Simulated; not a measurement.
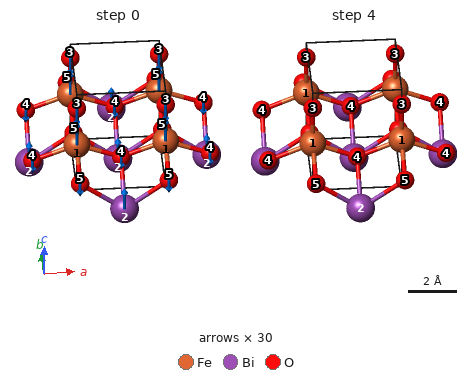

The structure of crystalline FeBiO$_{3}$ (set up in P4mm) (coarse preliminary run) before (left) and after (right) a relaxation, at one scale. The blue arrows give the displacements (the part carried along by the change of the cell is left out), 30 times their true length.

A ball-and-stick model of the cell of the calculation, seen from a free direction.

Method: DFT PBE, scalar-relativistic, plane waves, PAW. (plane-wave cutoff 420 eV; k-point mesh 4 × 4 × 4; occupations gaussian; smearing width 0.1 eV; collinear spin; cell and atoms relaxed; force threshold 0.04 eV/Å; at most 70 steps)

Q: Describe what moved and what it gained.

A: The atom that moves furthest relative to the cell is Fe1 (0.039 Å along +c). By element the largest moves are Fe 0.039 Å, Bi 0.035 Å, O 0.031 Å. The drawn cell changes as follows: a = b 3.751 → 3.756 Å (+0.1 %), c 4.880 → 4.949 Å (+1.4 %); the volume changes by +1.6 %. Near-neighbour distances that change, for instance: Fe1–O3 1.855 → 1.811 Å, Fe1–O4 2.006 → 2.034 Å, Bi2–O4 2.326 → 2.305 Å. Among the angles between lasting bonds that change: O4–Fe1–O4 138.5° → 134.8°, Fe1–O4–Fe1 138.5° → 134.8°. The space group stays P4mm (No. 99). After 3 accepted moves (4 points after the start) the energy has fallen by 4.8 meV per atom. The largest force component goes from 0.71 to 0.019 eV/Å. Pressure: −0.11 GPa at the start and 0.02 GPa at the end. At 1 point the geometry stayed and the basis and grid were re-selected for the new cell (energy shift of 1.0 meV per atom at most each time).

Cost: the PBE cell relaxation behind this (5 atoms in its input) took 39 s (wall time) on one thread of Arm Neoverse V2, with a peak memory of 0.35 GiB. Command: `dft run input.yaml --threads 1 --pin off --max-ram 2560MiB --backend cpu --events-out ev --progress --plain --runs-dir out`. The host was shared with other jobs. The program was a development build.
